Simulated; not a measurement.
**C8HO: geometry relaxation (part 1 of 2)**

- system: C8HO (slab, 10 atoms in the cell)
- method: DFT PBEsol, scalar-relativistic, plane waves, PAW, no spin polarisation

The structure derives from a Materials Project entry. The input holds or restrains some coordinates. Forces given for the steps count only the free coordinates. It belongs to a series of runs on one base structure; here: OH put at a top C site.

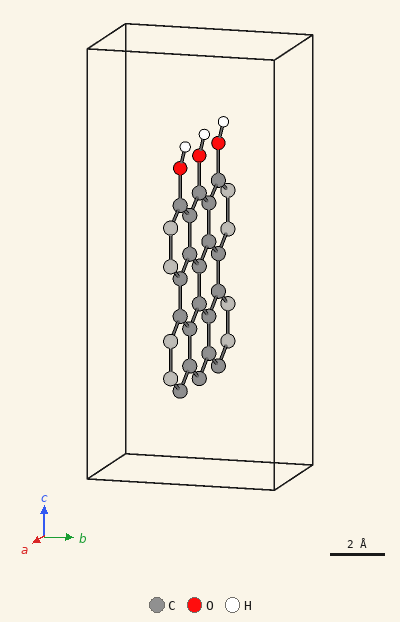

The starting structure (ball-and-stick view of the 2 repeat of the cell, with the vacuum cut short, seen slightly off an axis; neighbours outside the cell are drawn fainter). An atom can appear more than once, as a periodic image. Near neighbours in the periodic cell (some may lie outside the picture): C has 2 C at 1.42 Å; C has 3 C at 1.38 to 1.47 Å; C has 2 C at 1.38 Å and 1 O at 1.42 Å; O has 1 C at 1.42 Å and 1 H at 0.97 Å; H has 1 O at 0.97 Å.

Input file:
```yaml
crystal:
  lattice:
    - [2.4588140219, 0.0, 0.0]
    - [0.0, 8.522881442, 0.0]
    - [0.0, 0.0, 26.977984687]
  atoms:
    - { symbol: C, position: [0.0, 0.0, 0.3150717186] }
    - { symbol: C, position: [0.5, 0.0, 0.3413820037] }
    - { symbol: C, position: [0.5, 0.0, 0.3940025739] }
    - { symbol: C, position: [0.0, 0.0, 0.420312859] }
    - { symbol: C, position: [0.0, 0.0, 0.4734437459] }
    - { symbol: C, position: [0.5, 0.0, 0.499204518] }
    - { symbol: C, position: [0.5, 0.0, 0.5537725403] }
    - { symbol: C, position: [0.0, 0.0, 0.5767035077] }
    - { symbol: O, position: [0.0, 0.0, 0.6293390183] }
    - { symbol: H, position: [0.1155319099, 0.0330414761, 0.661958208] }
basis:
  ecutwfc: 420
kpoints:
  mp_grid: { grid: [12, 4, 1] }
hamiltonian:
  xc: pbesol
scf:
  occupations: { method: gaussian, width: 0.1 }
output:
  forces: true
  eigenvalues: true
  write_density: true
  write_potential: true
  elf: true
  volumetric_format: npy
relax:
  adjacent_minimum: "off"
  f_tol: 0.03
  max_steps: 70
  constraints: [{ sites: [0, 1, 2, 3] }]
efield:
  axis: 3
  dipole_correction: true
  ramp_width: 0.04
```

Run on 2 threads of AMD EPYC (Zen 3), 32 GiB of memory available, shared host.

Command:
```bash
dft run input.yaml --threads 2 --pin off --max-ram 5120MiB --backend cpu --events-out ev --progress --plain --runs-dir out
```

What the program printed:
```
Engine: dft, x86_64-unknown-linux-gnu
Pseudopotentials: kind: paw
Pseudopotential: C, paw, valence charge 4, recommended cutoff 420 eV (normal), C.paw
Pseudopotential: O, paw, valence charge 6, recommended cutoff 420 eV (normal), O.paw
Pseudopotential: H, paw, valence charge 1, recommended cutoff 420 eV (normal), H.paw
Functional definition: PBEsol
  exchange = pbesol_x
  correlation = pbesol_c
Crystal: 10 atoms, lattice volume = 565.356 Å³
Basis set: ecut = 420 eV, 11007 PW (Γ), exchange–correlation on 36×120×384 points (8 copies of the dense FFT grid, shifted against one another)
Bands: 30, of which v1, the nominal top of the filled ones, is band 20 counted from 1 (19 counted from 0)
Symmetry: 1 space group operations
Space group: P1 (ITA 1), of the structure as read, at distance tolerance 8.3e-5 Å
k-points: 26 of 48 (time reversal used)
Non-local potential: C, projectors of the file, l = 0: 2, l = 1: 2, l = 2: 1
Non-local potential: O, projectors of the file, l = 0: 2, l = 1: 2, l = 2: 1
Non-local potential: H, projectors of the file, l = 0: 2, l = 1: 1
PAW form: soft (Blöchl's): semilocal exchange-correlation on the pseudo side does not see the compensation charge
PAW frozen core: C, regenerated for the run's functional, and the local potential with it (the file was generated under x = pbe(κ = 0.804, μ = 0.2195149727645171), c = pbe(β = 0.06672455060314922))
PAW frozen core: O, regenerated for the run's functional, and the local potential with it (the file was generated under x = pbe(κ = 0.804, μ = 0.2195149727645171), c = pbe(β = 0.06672455060314922))
PAW one-centre angular grid: C, 110 points (default); XC on 64 Gauss nodes
PAW one-centre angular grid: O, 110 points (default); XC on 64 Gauss nodes
PAW one-centre angular grid: H, 110 points (default); XC on 64 Gauss nodes
Initial density: superposition of atomic densities (neutral atoms: chi_scale 0, normalization atom), corrected by the library's trained network
Initial wavefunctions: pseudopotential atomic-orbital guess
Functional: x = pbesol(κ = 0.804, μ = 0.12345679012345678), c = pbesol(β = 0.046)
SCF iter   1: F=—  HF=-2544.374020 eV  |F-HF|=—  |Δ(HF+E_count)|=         —  Δρ=1.07e-2  dr2=1.92e0  ethr=1.77e-3  p=0.319 e·Å  D=1.02e-1 V/Å  ΔV_dip=-2.76 eV  dr2_dipole=6.01e-1  V_vac-E_F(+/−)=3.84/6.60 eV  ⟨swp⟩=11.8  Hψ=5441  notcnv=0  defer=13
efield: sawtooth ramp at fractional position 0.9685 (placed from the atoms, in the widest stretch of the axis that holds none; the zero of the levels goes with the place), width 0.0400; the density the first Hamiltonian is built on has a dipole p = 0.319 e·Å; the dipole correction subtracts the counter field D = 1.02e-1 V/Å, which shifts the + side's vacuum level by -2.76 eV against the − side's; the planar-averaged density in the ramp window peaks in size at 1.7e-5 e/Å³
preconditioner: auto → LDOS  [metal: Δε(μ)=0.057 eV  Ē_g=13.022 eV  σ=0.100 eV  W_gap=0.31  n_scr=58 (ndim 8)  ℏωp=9.5 eV  f_vac=0.776  D(μ)=5.07/eV (n_scr^D=28)  β→1.0]
SCF iter   2: F=—  HF=-2544.185382 eV  |F-HF|=—  |Δ(HF+E_count)|=   1.89e-1  Δρ=6.19e-3  dr2=6.31e-1  ethr=1.77e-3  p=0.474 e·Å  D=1.52e-1 V/Å  ΔV_dip=-4.09 eV  dr2_dipole=6.39e-2  V_vac-E_F(+/−)=2.23/6.32 eV  ⟨swp⟩=3.3  Hψ=1417  notcnv=0  defer=115
SCF iter   3: F=—  HF=-2544.177263 eV  |F-HF|=—  |Δ(HF+E_count)|=   8.12e-3  Δρ=5.96e-3  dr2=1.21e0  ethr=1.62e-3  p=0.462 e·Å  D=1.48e-1 V/Å  ΔV_dip=-3.99 eV  dr2_dipole=3.54e-1  V_vac-E_F(+/−)=2.20/6.19 eV  ⟨swp⟩=2.2  Hψ=1269  notcnv=0  defer=120
SCF iter   4: F=—  HF=-2544.178517 eV  |F-HF|=—  |Δ(HF+E_count)|=   1.25e-3  Δρ=6.12e-3  dr2=9.62e-1  ethr=1.62e-3  p=0.430 e·Å  D=1.38e-1 V/Å  ΔV_dip=-3.71 eV  dr2_dipole=2.74e-1  V_vac-E_F(+/−)=2.43/6.15 eV  ⟨swp⟩=1.7  Hψ=740  notcnv=0  defer=120
SCF iter   5: F=—  HF=-2544.159180 eV  |F-HF|=—  |Δ(HF+E_count)|=   1.93e-2  Δρ=2.91e-3  dr2=7.85e-2  ethr=1.62e-3  p=0.437 e·Å  D=1.40e-1 V/Å  ΔV_dip=-3.77 eV  dr2_dipole=6.63e-5  V_vac-E_F(+/−)=2.32/6.09 eV  ⟨swp⟩=1.7  Hψ=1068  notcnv=0  defer=128
SCF iter   6: F=—  HF=-2544.154763 eV  |F-HF|=—  |Δ(HF+E_count)|=   4.42e-3  Δρ=3.57e-3  dr2=4.62e-1  ethr=2.01e-4  p=0.441 e·Å  D=1.41e-1 V/Å  ΔV_dip=-3.81 eV  dr2_dipole=1.40e-1  V_vac-E_F(+/−)=2.23/6.03 eV  ⟨swp⟩=2.3  Hψ=953  notcnv=0  defer=128  recentre
SCF iter   7: F=—  HF=-2544.149234 eV  |F-HF|=—  |Δ(HF+E_count)|=   5.53e-3  Δρ=2.44e-3  dr2=1.89e-1  ethr=2.01e-4  p=0.424 e·Å  D=1.36e-1 V/Å  ΔV_dip=-3.66 eV  dr2_dipole=6.04e-2  V_vac-E_F(+/−)=2.33/5.99 eV  ⟨swp⟩=1.6  Hψ=708  notcnv=0  defer=128
SCF iter   8: F=—  HF=-2544.145652 eV  |F-HF|=—  |Δ(HF+E_count)|=   3.58e-3  Δρ=8.06e-4  dr2=2.37e-2  ethr=2.01e-4  p=0.428 e·Å  D=1.37e-1 V/Å  ΔV_dip=-3.69 eV  dr2_dipole=8.63e-3  V_vac-E_F(+/−)=2.29/5.98 eV  ⟨swp⟩=1.5  Hψ=965  notcnv=0  defer=137
SCF iter   9: F=—  HF=-2544.145461 eV  |F-HF|=—  |Δ(HF+E_count)|=   1.91e-4  Δρ=9.38e-5  dr2=9.72e-5  ethr=6.08e-5  p=0.435 e·Å  D=1.39e-1 V/Å  ΔV_dip=-3.75 eV  dr2_dipole=3.71e-5  V_vac-E_F(+/−)=2.27/6.03 eV  ⟨swp⟩=1.6  Hψ=682  notcnv=0  defer=137
SCF iter  10: F=—  HF=-2544.145526 eV  |F-HF|=—  |Δ(HF+E_count)|=   6.52e-5  Δρ=1.26e-4  dr2=5.97e-4  ethr=2.49e-7  p=0.437 e·Å  D=1.40e-1 V/Å  ΔV_dip=-3.78 eV  dr2_dipole=2.12e-4  V_vac-E_F(+/−)=2.27/6.05 eV  ⟨swp⟩=2.3  Hψ=1149  notcnv=0  defer=137
SCF iter  11: F=—  HF=-2544.145528 eV  |F-HF|=—  |Δ(HF+E_count)|=   1.61e-6  Δρ=3.69e-5  dr2=2.65e-5  ethr=2.49e-7  p=0.438 e·Å  D=1.40e-1 V/Å  ΔV_dip=-3.79 eV  dr2_dipole=5.23e-6  V_vac-E_F(+/−)=2.27/6.06 eV  ⟨swp⟩=1.0  Hψ=661  notcnv=0  defer=137
SCF iter  12: F=-2544.145531 eV  HF=-2544.145530 eV  |F-HF|=6.79e-7  |Δ(HF+E_count)|=   2.63e-6  Δρ=2.10e-5  dr2=4.74e-6  ethr=5.77e-8  p=0.439 e·Å  D=1.40e-1 V/Å  ΔV_dip=-3.79 eV  dr2_dipole=4.55e-7  V_vac-E_F(+/−)=2.27/6.06 eV  ⟨swp⟩=26.7  Hψ=8297  notcnv=0
SCF 1 converged in 12 iterations: F = -2544.145531 eV  dr2 = 4.74e-6
  greatest PAW one-centre occupation: 0.840 electrons in one spin orbital (limit 2), on the O atom at site 8 (counted from 0), in its partial waves of l = 0
relax step   1: F+E_penalty+E_count = -2544.14553117 eV  Δ(F+E_penalty+E_count) = +0.000e0 eV  max|allowed force component| = 4.644e0 eV/Å  Δτ_max = 0.0000 Å  (12 SCF iters, dr2 threshold 2.25e-5 eV, accepted)
Initial density: handed on by an earlier stage of this run
Initial wavefunctions: those handed on with the density
iter 1 solved again at ethr=1.77e-3 eV; its pass at ethr=3.10e-3 eV (dr2=6.92e-1 eV) is discarded
SCF iter   1: F=—  HF=-2544.624824 eV  |F-HF|=—  |Δ(HF+E_count)|=         —  Δρ=6.17e-3  dr2=6.96e-1  ethr=1.77e-3  p=0.439 e·Å  D=1.40e-1 V/Å  ΔV_dip=-3.79 eV  dr2_dipole=2.39e-1  V_vac-E_F(+/−)=2.24/6.03 eV  ⟨swp⟩=1.0  Hψ=3197  notcnv=0  defer=105
efield: sawtooth ramp at fractional position 0.9685 (handed on by an earlier solve), width 0.0400; the density the first Hamiltonian is built on has a dipole p = 0.439 e·Å; the dipole correction subtracts the counter field D = 1.40e-1 V/Å, which shifts the + side's vacuum level by -3.79 eV against the − side's; the planar-averaged density in the ramp window peaks in size at 5.9e-7 e/Å³
preconditioner: auto → LDOS  [metal: Δε(μ)=0.094 eV  Ē_g=12.916 eV  σ=0.100 eV  W_gap=0.43  n_scr=58 (ndim 8)  ℏωp=9.5 eV  f_vac=0.794  D(μ)=6.33/eV (n_scr^D=34)  β→1.0]
SCF iter   2: F=—  HF=-2544.601624 eV  |F-HF|=—  |Δ(HF+E_count)|=   2.32e-2  Δρ=3.84e-3  dr2=4.44e-1  ethr=1.77e-3  p=0.480 e·Å  D=1.53e-1 V/Å  ΔV_dip=-4.14 eV  dr2_dipole=1.47e-1  V_vac-E_F(+/−)=1.94/6.08 eV  ⟨swp⟩=2.6  Hψ=787  notcnv=0  defer=105
SCF iter   3: F=—  HF=-2544.607409 eV  |F-HF|=—  |Δ(HF+E_count)|=   5.79e-3  Δρ=8.30e-4  dr2=9.42e-3  ethr=1.14e-3  p=0.454 e·Å  D=1.45e-1 V/Å  ΔV_dip=-3.92 eV  dr2_dipole=2.86e-3  V_vac-E_F(+/−)=2.13/6.05 eV  ⟨swp⟩=2.1  Hψ=1078  notcnv=0  defer=130
SCF iter   4: F=—  HF=-2544.607392 eV  |F-HF|=—  |Δ(HF+E_count)|=   1.67e-5  Δρ=5.92e-4  dr2=3.18e-3  ethr=2.42e-5  p=0.456 e·Å  D=1.46e-1 V/Å  ΔV_dip=-3.94 eV  dr2_dipole=5.98e-5  V_vac-E_F(+/−)=2.12/6.06 eV  ⟨swp⟩=2.0  Hψ=943  notcnv=0  defer=130
SCF iter   5: F=—  HF=-2544.607317 eV  |F-HF|=—  |Δ(HF+E_count)|=   7.54e-5  Δρ=4.08e-4  dr2=1.66e-3  ethr=8.14e-6  p=0.457 e·Å  D=1.46e-1 V/Å  ΔV_dip=-3.94 eV  dr2_dipole=4.29e-5  V_vac-E_F(+/−)=2.11/6.06 eV  ⟨swp⟩=1.2  Hψ=744  notcnv=0  defer=130
SCF iter   6: F=—  HF=-2544.607807 eV  |F-HF|=—  |Δ(HF+E_count)|=   4.90e-4  Δρ=2.11e-4  dr2=2.37e-4  ethr=4.25e-6  p=0.459 e·Å  D=1.47e-1 V/Å  ΔV_dip=-3.97 eV  dr2_dipole=3.11e-7  V_vac-E_F(+/−)=2.09/6.06 eV  ⟨swp⟩=2.2  Hψ=1020  notcnv=0  defer=130
SCF iter   7: F=-2544.607846 eV  HF=-2544.607867 eV  |F-HF|=2.08e-5  |Δ(HF+E_count)|=   5.91e-5  Δρ=9.56e-5  dr2=8.15e-5  ethr=2.56e-7  p=0.460 e·Å  D=1.47e-1 V/Å  ΔV_dip=-3.97 eV  dr2_dipole=3.26e-6  V_vac-E_F(+/−)=2.08/6.06 eV  ⟨swp⟩=23.3  Hψ=8991  notcnv=0
SCF 2 converged in 7 iterations: F = -2544.607846 eV  dr2 = 8.15e-5
[... from here on the iterations of each SCF are left out, up to the last one ...]
relax step   2: F+E_penalty+E_count = -2544.60784567 eV  Δ(F+E_penalty+E_count) = -4.623e-1 eV  max|allowed force component| = 2.649e0 eV/Å  Δτ_max = 0.1411 Å  (7 SCF iters, dr2 threshold 1.00e-4 eV, accepted)
efield: sawtooth ramp at fractional position 0.9685 (handed on by an earlier solve), width 0.0400; the density the first Hamiltonian is built on has a dipole p = 0.460 e·Å; the dipole correction subtracts the counter field D = 1.47e-1 V/Å, which shifts the + side's vacuum level by -3.97 eV against the − side's; the planar-averaged density in the ramp window peaks in size at 1.0e-6 e/Å³
preconditioner: auto → LDOS  [metal: Δε(μ)=0.094 eV  Ē_g=12.851 eV  σ=0.100 eV  W_gap=0.42  n_scr=58 (ndim 8)  ℏωp=9.5 eV  f_vac=0.795  D(μ)=5.49/eV (n_scr^D=28)  β→1.0]
SCF 3 converged in 13 iterations: F = -2545.216718 eV  dr2 = 4.45e-6
relax step   3: F+E_penalty+E_count = -2545.21671750 eV  Δ(F+E_penalty+E_count) = -6.089e-1 eV  max|allowed force component| = 2.905e0 eV/Å  Δτ_max = 0.1903 Å  (13 SCF iters, dr2 threshold 1.00e-4 eV, accepted)
efield: sawtooth ramp at fractional position 0.9685 (handed on by an earlier solve), width 0.0400; the density the first Hamiltonian is built on has a dipole p = 0.465 e·Å; the dipole correction subtracts the counter field D = 1.49e-1 V/Å, which shifts the + side's vacuum level by -4.02 eV against the − side's; the planar-averaged density in the ramp window peaks in size at 8.3e-7 e/Å³
preconditioner: auto → LDOS  [metal: Δε(μ)=0.091 eV  Ē_g=12.953 eV  σ=0.100 eV  W_gap=0.46  n_scr=58 (ndim 8)  ℏωp=9.5 eV  f_vac=0.796  D(μ)=7.66/eV (n_scr^D=44)  β→1.0]
SCF 4 converged in 6 iterations: F = -2545.539263 eV  dr2 = 8.06e-5
relax step   4: F+E_penalty+E_count = -2545.53926296 eV  Δ(F+E_penalty+E_count) = -3.225e-1 eV  max|allowed force component| = 1.624e0 eV/Å  Δτ_max = 0.1985 Å  (6 SCF iters, dr2 threshold 1.00e-4 eV, accepted)
efield: sawtooth ramp at fractional position 0.9685 (handed on by an earlier solve), width 0.0400; the density the first Hamiltonian is built on has a dipole p = 0.411 e·Å; the dipole correction subtracts the counter field D = 1.32e-1 V/Å, which shifts the + side's vacuum level by -3.55 eV against the − side's; the planar-averaged density in the ramp window peaks in size at 1.1e-6 e/Å³
preconditioner: auto → LDOS  [metal: Δε(μ)=0.061 eV  Ē_g=13.221 eV  σ=0.100 eV  W_gap=0.32  n_scr=58 (ndim 8)  ℏωp=9.5 eV  f_vac=0.795  D(μ)=7.98/eV (n_scr^D=48)  β→1.0]
SCF 5 converged in 7 iterations: F = -2545.723091 eV  dr2 = 6.76e-5
relax step   5: F+E_penalty+E_count = -2545.72309126 eV  Δ(F+E_penalty+E_count) = -1.838e-1 eV  max|allowed force component| = 9.819e-1 eV/Å  Δτ_max = 0.2000 Å  (7 SCF iters, dr2 threshold 1.00e-4 eV, accepted)
efield: sawtooth ramp at fractional position 0.9685 (handed on by an earlier solve), width 0.0400; the density the first Hamiltonian is built on has a dipole p = 0.384 e·Å; the dipole correction subtracts the counter field D = 1.23e-1 V/Å, which shifts the + side's vacuum level by -3.32 eV against the − side's; the planar-averaged density in the ramp window peaks in size at 9.5e-7 e/Å³
preconditioner: auto → LDOS  [metal: Δε(μ)=0.008 eV  Ē_g=13.351 eV  σ=0.100 eV  W_gap=0.04  n_scr=58 (ndim 8)  ℏωp=9.5 eV  f_vac=0.796  D(μ)=7.88/eV (n_scr^D=48)  β→1.0]
SCF 6 converged in 7 iterations: F = -2545.782186 eV  dr2 = 2.27e-5
relax step   6: F+E_penalty+E_count = -2545.78218632 eV  Δ(F+E_penalty+E_count) = -5.910e-2 eV  max|allowed force component| = 2.369e-1 eV/Å  Δτ_max = 0.2000 Å  (7 SCF iters, dr2 threshold 1.00e-4 eV, accepted)
efield: sawtooth ramp at fractional position 0.9685 (handed on by an earlier solve), width 0.0400; the density the first Hamiltonian is built on has a dipole p = 0.349 e·Å; the dipole correction subtracts the counter field D = 1.12e-1 V/Å, which shifts the + side's vacuum level by -3.01 eV against the − side's; the planar-averaged density in the ramp window peaks in size at 6.5e-7 e/Å³
preconditioner: auto → LDOS  [metal: Δε(μ)=0.063 eV  Ē_g=13.416 eV  σ=0.100 eV  W_gap=0.33  n_scr=58 (ndim 8)  ℏωp=9.5 eV  f_vac=0.795  D(μ)=7.96/eV (n_scr^D=48)  β→1.0]
SCF 7 converged in 9 iterations: F = -2545.784998 eV  dr2 = 1.71e-7
relax step   7: F+E_penalty+E_count = -2545.78499836 eV  Δ(F+E_penalty+E_count) = -2.812e-3 eV  max|allowed force component| = 2.194e-2 eV/Å  Δτ_max = 0.0424 Å  (9 SCF iters, dr2 threshold 3.51e-6 eV, accepted)
iter 1 solved again at ethr=4.28e-10 eV; its pass at ethr=3.10e-3 eV (dr2=1.67e-7 eV) is discarded
SCF iter   1: F=—  HF=-2545.785023 eV  |F-HF|=—  |Δ(HF+E_count)|=         —  Δρ=4.26e-6  dr2=1.67e-7  ethr=4.28e-10  p=0.347 e·Å  D=1.11e-1 V/Å  ΔV_dip=-3.00 eV  dr2_dipole=1.15e-8  V_vac-E_F(+/−)=3.06/6.06 eV  ⟨swp⟩=1.0  Hψ=2184  notcnv=0
efield: sawtooth ramp at fractional position 0.9685 (handed on by an earlier solve), width 0.0400; the density the first Hamiltonian is built on has a dipole p = 0.347 e·Å; the dipole correction subtracts the counter field D = 1.11e-1 V/Å, which shifts the + side's vacuum level by -3.00 eV against the − side's; the planar-averaged density in the ramp window peaks in size at 5.2e-7 e/Å³
preconditioner: auto → LDOS  [metal: Δε(μ)=0.076 eV  Ē_g=13.433 eV  σ=0.100 eV  W_gap=0.40  n_scr=58 (ndim 8)  ℏωp=9.5 eV  f_vac=0.795  D(μ)=7.94/eV (n_scr^D=48)  β→1.0]
SCF iter   2: F=-2545.784998 eV  HF=-2545.784998 eV  |F-HF|=1.17e-7  |Δ(HF+E_count)|=   2.43e-5  Δρ=3.66e-6  dr2=7.44e-8  ethr=2.56e-10  p=0.347 e·Å  D=1.11e-1 V/Å  ΔV_dip=-3.00 eV  dr2_dipole=2.98e-11  V_vac-E_F(+/−)=3.06/6.06 eV  ⟨swp⟩=11.0  Hψ=6034  notcnv=0
SCF 8 converged in 2 iterations: F = -2545.784998 eV  dr2 = 7.44e-8
relax step   8: F+E_penalty+E_count = -2545.78499845 eV  Δ(F+E_penalty+E_count) = -9.087e-8 eV  max|allowed force component| = 2.128e-2 eV/Å  Δτ_max = 0.0000 Å  (2 SCF iters, accepted)
```

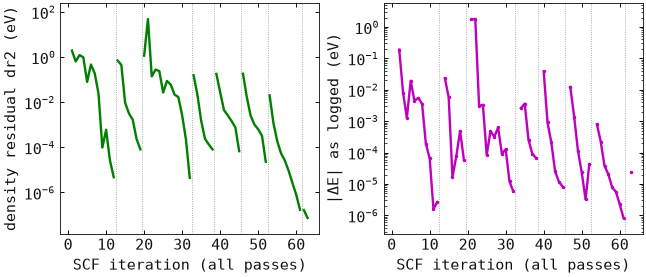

Convergence of the self-consistent field: density residual dr2 and size of the energy change against the SCF iteration. The dotted lines part the SCF passes of the relaxation: geometry steps, rejected trials and re-solves on a re-selected basis. The 8 passes take 2 to 13 iterations each, 63 in all.

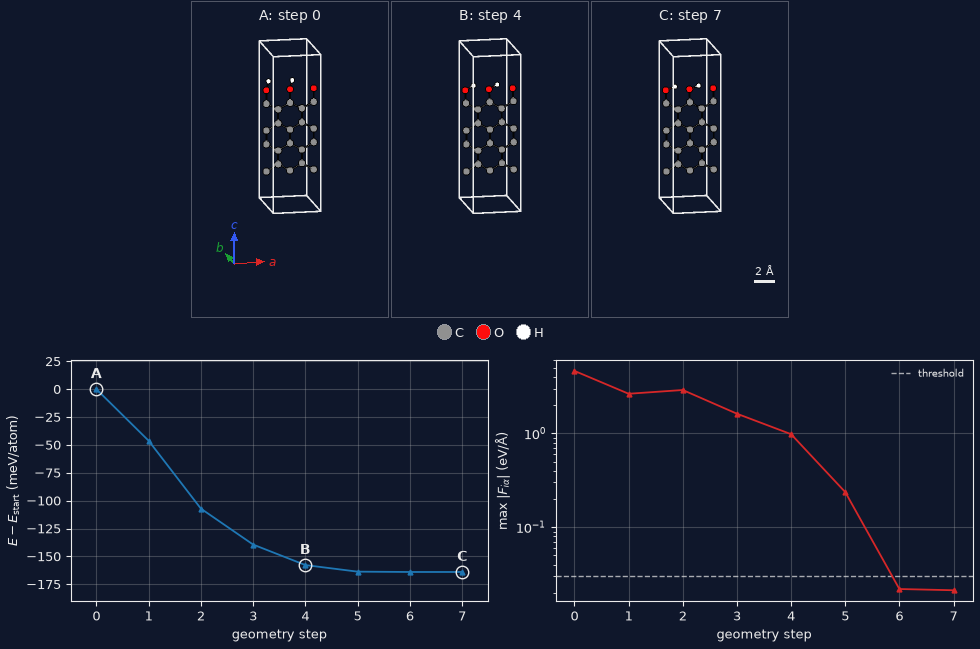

Frames of the restrained relaxation (ball-and-stick view of the 2 repeat of the cell, with the vacuum cut short, seen slightly off an axis) above the curves, on which the letters mark them (the first geometry is step 0 here and step 1 in the log).

Run time: the PBEsol relaxation behind this (10 atoms in its input) took 2.5 min (wall time) on 2 threads of AMD EPYC 7R43 (Zen 3). The machine was shared with other jobs. The program was a development build.
